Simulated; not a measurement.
**LaF₃: a changed input and its effect**

System: LaF₃ (4 atoms in the cell).
Method of run 1: DFT, PBEsol, plane waves, PAW, Ueff = 1 eV on La f, no spin polarisation.

The structure derives from an entry of the Crystallography Open Database. Text and figures count atoms from 1; the logs count them from 0 in places.

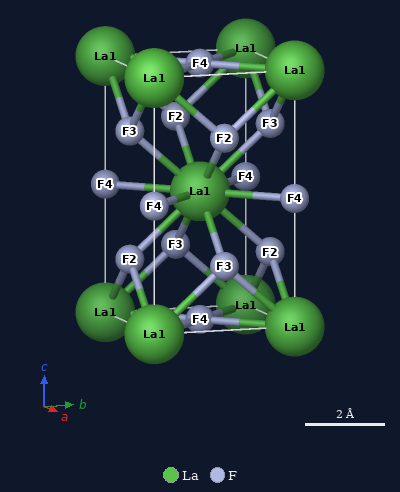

**Figure 1.** The structure as given in the input (ball-and-stick view of the cell 2 times as large as that of the calculation, set on its symmetry axes, seen slightly off an axis; atoms are numbered from 1 in the order of the input).

**Input, run 1**
```yaml
crystal:
  lattice:
    - [-1.8844996373, 1.8844996373, 3.2879993672]
    - [1.8844996373, -1.8844996373, 3.2879993672]
    - [1.8844996373, 1.8844996373, -3.2879993672]
  atoms:
    - { symbol: La, position: [0.0, 0.0, 0.0] }
    - { symbol: F, position: [0.25, 0.75, 0.5] }
    - { symbol: F, position: [0.75, 0.25, 0.5] }
    - { symbol: F, position: [0.5, 0.5, 0.0] }
basis:
  ecutwfc: 420
  ecutrho_ratio: 4
kpoints:
  mp_grid: { grid: [12, 12, 12] }
hamiltonian:
  xc: pbesol
  hubbard: { sites: [{ species: La, l: f, u_eff: 1.0 }], double_counting: fll }
scf:
  occupations: { method: gaussian, width: 0.05 }
  mixing: { preconditioner: ldos }
output:
  forces: true
  stress: true
  write_density: true
  write_potential: true
  elf: true
  volumetric_format: npy
```

Launched with:
```bash
dft run input.yaml --threads 4 --pin off --max-ram 9216MiB --backend cpu --events-out ev --progress --plain --runs-dir out
```

Hardware: 4 threads of AMD EPYC (Zen 3), 192 GiB of memory available, shared host.

**Output, shortened to warnings, some set-up lines, iterations and results (run 1)**
```
Basis set: ecut = 420 eV, 903 PW (Γ), exchange–correlation on 60×60×60 points (8 copies of the dense FFT grid, shifted against one another)
Symmetry: 16 space group operations
k-points: 163 of 1728
Initial density: superposition of atomic densities (chi_scale 0.1, normalization cell, long waves kept (reshape's long-wave potential 0.00 eV rms))
[...]
SCF iter   1: F=—  HF=-8572.171839 eV  |F-HF|=—  |Δ(HF+E_count)|=         —  Δρ=1.48e-1  dr2=1.01e1  ethr=3.10e-3  ⟨swp⟩=4.1  Hψ=14107  notcnv=0
SCF iter   2: F=—  HF=-8578.117440 eV  |F-HF|=—  |Δ(HF+E_count)|=    5.95e0  Δρ=2.68e-1  dr2=2.23e1  ethr=3.10e-3  ⟨swp⟩=7.8  Hψ=13171  notcnv=0  defer=12  recentre
SCF iter   3: F=—  HF=-8570.270040 eV  |F-HF|=—  |Δ(HF+E_count)|=    7.85e0  Δρ=2.69e-2  dr2=2.78e-1  ethr=3.10e-3  ⟨swp⟩=5.6  Hψ=11719  notcnv=0  defer=8
SCF iter   4: F=—  HF=-8570.207875 eV  |F-HF|=—  |Δ(HF+E_count)|=   6.22e-2  Δρ=1.50e-2  dr2=9.30e-2  ethr=8.69e-4  ⟨swp⟩=4.2  Hψ=8733  notcnv=0  defer=16
SCF iter   5: F=—  HF=-8570.189268 eV  |F-HF|=—  |Δ(HF+E_count)|=   1.86e-2  Δρ=8.67e-3  dr2=2.33e-2  ethr=2.91e-4  ⟨swp⟩=4.4  Hψ=8666  notcnv=0  defer=15
SCF iter   6: F=—  HF=-8570.185973 eV  |F-HF|=—  |Δ(HF+E_count)|=   3.29e-3  Δρ=2.88e-3  dr2=3.91e-3  ethr=7.29e-5  ⟨swp⟩=3.2  Hψ=6503  notcnv=0  defer=14
SCF iter   7: F=—  HF=-8570.184636 eV  |F-HF|=—  |Δ(HF+E_count)|=   1.34e-3  Δρ=1.71e-4  dr2=1.07e-5  ethr=1.22e-5  ⟨swp⟩=2.2  Hψ=6578  notcnv=0  defer=2
SCF iter   8: F=—  HF=-8570.184633 eV  |F-HF|=—  |Δ(HF+E_count)|=   3.10e-6  Δρ=9.09e-5  dr2=5.57e-6  ethr=3.34e-8  ⟨swp⟩=2.4  Hψ=5975  notcnv=0  defer=1
SCF iter   9: F=—  HF=-8570.184631 eV  |F-HF|=—  |Δ(HF+E_count)|=   1.54e-6  Δρ=3.24e-5  dr2=6.60e-7  ethr=1.74e-8  ⟨swp⟩=2.1  Hψ=5046  notcnv=0  defer=1
SCF iter  10: F=-8570.184631 eV  HF=-8570.184631 eV  |F-HF|=3.01e-8  |Δ(HF+E_count)|=   2.22e-7  Δρ=7.27e-6  dr2=3.16e-8  ethr=3.13e-10  ⟨swp⟩=12.3  Hψ=28776  notcnv=0
SCF 1 converged in 10 iterations: F = -8570.184631 eV  dr2 = 3.16e-8
SCF converged after 10 iterations
Free energy (F): -8570.184631 eV
Harris-Foulkes:  -8570.184631 eV  (|F-HF|=3.01e-8)
Internal energy: -8570.184631 eV  (E = F + TS)
E sigma→0 (E₀):  -8570.184631 eV
Fermi energy:    11.640060 eV
--- Per-component energies (eV) ---
  E_band       = -9.234668
  E_kinetic    = 813.292324
  E_local      = -1604.802519  (includes V_loc(G=0)·N_el)
  E_nonlocal   = 318.525507
  E_hartree    = 590.620927
  E_xc         = -376.340736
  E_vxc        = -454.337134  (∫ρ·V_xc dr)
  E_hubbard    = 0.101372  (on-site DFT+U / exact-exchange correction)
  E_vhub       = 0.099478  (the Hubbard potential's part of the band-sum identity)
  E_paw        = -5910.009882  (= ΣΔE_a)
  E_vpaw       = -263.256035  (= ΣTr[D̂ρ^β])
  E_aug_tail   = 0.006097  (compensation charges beyond the density's cutoff)
  E_ewald      = -2401.874558
  E_core_change = 0.296837  (= ΣΔE_core)
  E_smearing   = -0.000000  (= −TS)
  E_closure    = 0.000000  (closes the sum)
  Σ components = -8570.184631   (vs F -8570.184631, Δ=0.00e0)
--- Forces (eV/Å), atoms counted from 1 ---
  atom   1  La     0.00000000     0.00000000     0.00000000
  atom   2  F      0.00000000     0.00000000     0.00000000
  atom   3  F      0.00000000     0.00000000     0.00000000
  atom   4  F      0.00000000     0.00000000    -0.00000000
  max |Σ_I F_I| component: 1.13e-17 eV/Å
--- Stress (GPa, compression-positive) ---
        4.728111       0.000000       0.000000
        0.000000       4.728111      -0.000000
        0.000000      -0.000000       4.360881
  P = ⅓ Tr σ = 4.6057 GPa (46.057 kbar)
Occupation matrices written to [file]
```

For run 2 the input was changed thus:
```diff
-  hubbard: { sites: [{ species: La, l: f, u_eff: 1.0 }], double_counting: fll }
-  mixing: { preconditioner: ldos }
+  initial_density: { chi_scale: 0.1 }
+  mixing: { preconditioner: kerker_dos }
```

Predict how the results change.

The total energies belong to different models, so their difference says nothing on which is more stable or more accurate. The gap on the mesh goes from 5.43 to 5.36 eV. The pressure goes from 4.61 to 4.15 GPa. The number of SCF iterations is the same.

**Output, shortened to warnings, some set-up lines, iterations and results (run 2)**
```
Basis set: ecut = 420 eV, 903 PW (Γ), exchange–correlation on 60×60×60 points (8 copies of the dense FFT grid, shifted against one another)
Symmetry: 16 space group operations
k-points: 163 of 1728
Initial density: superposition of atomic densities (chi_scale 0.1, normalization cell, long waves kept (reshape's long-wave potential 0.00 eV rms))
[...]
SCF iter   1: F=—  HF=-8572.520492 eV  |F-HF|=—  |Δ(HF+E_count)|=         —  Δρ=1.63e-1  dr2=1.30e1  ethr=3.10e-3  ⟨swp⟩=4.1  Hψ=13748  notcnv=0
SCF iter   2: F=—  HF=-8572.819446 eV  |F-HF|=—  |Δ(HF+E_count)|=   2.99e-1  Δρ=1.46e-1  dr2=7.60e0  ethr=3.10e-3  ⟨swp⟩=5.3  Hψ=11073  notcnv=0
SCF iter   3: F=—  HF=-8570.380804 eV  |F-HF|=—  |Δ(HF+E_count)|=    2.44e0  Δρ=3.09e-2  dr2=4.03e-1  ethr=3.10e-3  ⟨swp⟩=4.3  Hψ=9077  notcnv=0
SCF iter   4: F=—  HF=-8570.281767 eV  |F-HF|=—  |Δ(HF+E_count)|=   9.90e-2  Δρ=9.39e-3  dr2=1.85e-2  ethr=1.26e-3  ⟨swp⟩=3.8  Hψ=7206  notcnv=0  defer=2
SCF iter   5: F=—  HF=-8570.294926 eV  |F-HF|=—  |Δ(HF+E_count)|=   1.32e-2  Δρ=5.39e-3  dr2=1.21e-2  ethr=5.78e-5  ⟨swp⟩=4.1  Hψ=8420  notcnv=0  defer=4
SCF iter   6: F=—  HF=-8570.292577 eV  |F-HF|=—  |Δ(HF+E_count)|=   2.35e-3  Δρ=2.75e-3  dr2=4.62e-3  ethr=3.79e-5  ⟨swp⟩=2.3  Hψ=5607  notcnv=0
SCF iter   7: F=—  HF=-8570.290958 eV  |F-HF|=—  |Δ(HF+E_count)|=   1.62e-3  Δρ=1.11e-3  dr2=6.66e-4  ethr=1.45e-5  ⟨swp⟩=2.1  Hψ=6422  notcnv=0
SCF iter   8: F=—  HF=-8570.290737 eV  |F-HF|=—  |Δ(HF+E_count)|=   2.21e-4  Δρ=3.09e-4  dr2=5.65e-5  ethr=2.08e-6  ⟨swp⟩=2.0  Hψ=5655  notcnv=0
SCF iter   9: F=—  HF=-8570.290718 eV  |F-HF|=—  |Δ(HF+E_count)|=   1.92e-5  Δρ=2.79e-5  dr2=5.36e-7  ethr=1.77e-7  ⟨swp⟩=2.0  Hψ=5803  notcnv=0
SCF iter  10: F=-8570.290717 eV  HF=-8570.290717 eV  |F-HF|=6.06e-10  |Δ(HF+E_count)|=   2.34e-7  Δρ=2.91e-6  dr2=1.70e-9  ethr=3.13e-10  ⟨swp⟩=11.6  Hψ=27651  notcnv=0
SCF 1 converged in 10 iterations: F = -8570.290717 eV  dr2 = 1.70e-9
SCF converged after 10 iterations
Free energy (F): -8570.290717 eV
Harris-Foulkes:  -8570.290717 eV  (|F-HF|=6.06e-10)
Internal energy: -8570.290717 eV  (E = F + TS)
E sigma→0 (E₀):  -8570.290717 eV
Fermi energy:    11.576822 eV
--- Per-component energies (eV) ---
  E_band       = -9.538443
  E_kinetic    = 813.105642
  E_local      = -1604.659680  (includes V_loc(G=0)·N_el)
  E_nonlocal   = 318.890178
  E_hartree    = 590.399231
  E_xc         = -376.211665
  E_vxc        = -454.176112  (∫ρ·V_xc dr)
  E_paw        = -5910.242798  (= ΣΔE_a)
  E_vpaw       = -263.504370  (= ΣTr[D̂ρ^β])
  E_aug_tail   = 0.006095  (compensation charges beyond the density's cutoff)
  E_ewald      = -2401.874558
  E_core_change = 0.296837  (= ΣΔE_core)
  E_smearing   = -0.000000  (= −TS)
  E_closure    = -0.000000  (closes the sum)
  Σ components = -8570.290717   (vs F -8570.290717, Δ=0.00e0)
--- Forces (eV/Å), atoms counted from 1 ---
  atom   1  La     0.00000000     0.00000000    -0.00000000
  atom   2  F      0.00000000     0.00000000     0.00000000
  atom   3  F      0.00000000     0.00000000     0.00000000
  atom   4  F      0.00000000     0.00000000     0.00000000
  max |Σ_I F_I| component: 1.13e-17 eV/Å
--- Stress (GPa, compression-positive) ---
        4.266625       0.000000      -0.000000
        0.000000       4.266625       0.000000
        0.000000       0.000000       3.908001
  P = ⅓ Tr σ = 4.1471 GPa (41.471 kbar)
```

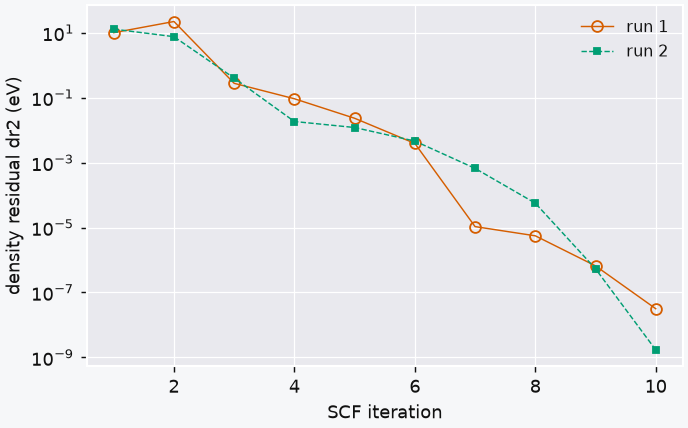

**Figure 2.** Convergence of the two runs: density residual dr2 against the SCF iteration. Run 1 takes 10 iterations in all, and run 2 takes 10.

**The two runs side by side**

```csv
quantity,run 1,run 2
outcome,converged,converged
free energy per atom (eV),−2142.5462,−2142.5727
gap on the mesh (eV),5.43,5.36
pressure (GPa),4.61,4.15
largest force (eV/Å),0.000,0.000
SCF iterations,10,10
irreducible k-points,163,163
plane waves at Γ,903,903
wall time (shared host),4.5 s,3.3 s
```
